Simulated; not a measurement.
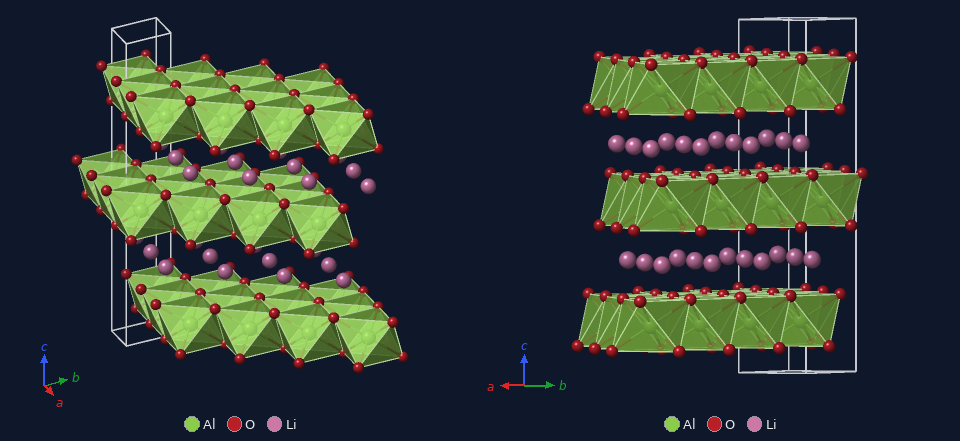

Polyhedra are drawn about Al (bonds: Al–O below 2.1 Å); other atoms are plain spheres. Two views of the same piece.

System LiAlO2 (space group R-3m, No. 166); source of the atomic positions: the end point of a relaxation with the program, DFT r2SCAN, scalar-relativistic, plane waves, PAW.

Sharing among the drawn polyhedra:

```tsv
site	polyhedron	corner-sharing neighbours	edge-sharing	face-sharing	bond (Å)
Al	AlO6 octahedron	0	6	0	1.91
```

They form layers of edge-sharing octahedra parallel to (001). Their corner atoms also have Li as close neighbours (those links are not drawn).

Run time: the r2SCAN cell relaxation behind this (4 atoms in its input) took 50 s on one thread of Arm Neoverse N1, with a peak memory of 0.44 GiB. The host was shared, and the program was a development build.
